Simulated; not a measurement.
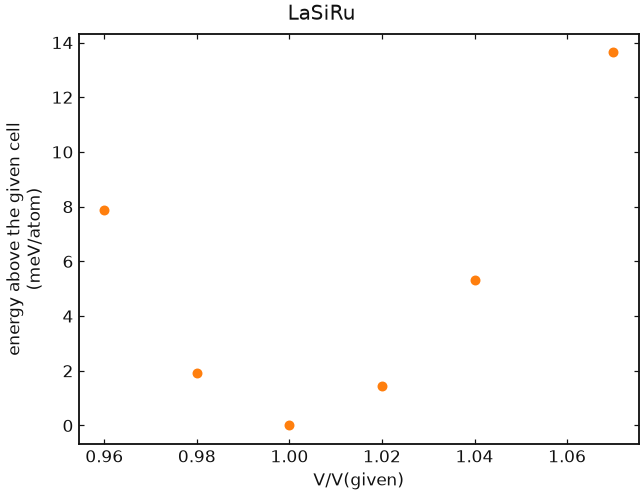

The picture above shows the energy above the given cell against V/V(given) for LaSiRu, space group P4/nmm (No. 129).

Structure:
```xyz
6
Lattice="4.2451 0.0000 0.0000 0.0000 4.2451 0.0000 0.0000 0.0000 7.1894" Properties=species:S:1:pos:R:3 pbc="T T T"
La    2.1226    0.0000    4.9330
La    0.0000    2.1226    2.2564
Si    2.1226    0.0000    1.1674
Si    0.0000    2.1226    6.0219
Ru    0.0000    0.0000    0.0000
Ru    2.1226    2.1226    0.0000
```

How it was computed, with an electronic-structure code: plane-wave density functional theory, PAW datasets, Gaussian smearing 0.05 eV: equation of state, the given cell scaled in volume with shape and atoms relaxed at each volume (as far as symmetry leaves them free). Level: r2SCAN, no spin polarisation.

- PAW set: soft_2
- wave cutoff: 500 eV
- k mesh: 8×8×4
- symmetry use: detected

V(given) is 21.59 Å³/atom.

From this curve and the settings, what does the calculation give for the pressure at the same points?

The pressure falls from 3.014 GPa at V/V(given) 0.96 to −2.327 GPa at 1.07, and changes sign near 1.00.

| V/V(given) | pressure (GPa) |
| --- | --- |
| 0.96 | 3.014 |
| 0.98 | 1.398 |
| 1.00 | 0.019 |
| 1.02 | −1.038 |
| 1.04 | −1.719 |
| 1.07 | −2.327 |

Note: no fit given, since scatter or the place of the minimum failed its tests.

Wall times with 6 atoms in the input, where recorded: r2SCAN single point, 46 s; r2SCAN fixed-volume relaxation (5 runs), 51 to 59 s each. They ran on 4 threads of Arm Neoverse V2. Launch command: `dft run input.yaml --threads 4 --pin off --max-ram 8192MiB --backend cpu --events-out ev --progress --plain --runs-dir out`. This isn't a like-for-like benchmark. The hosts were shared, so the times are rough. The program was a development build.
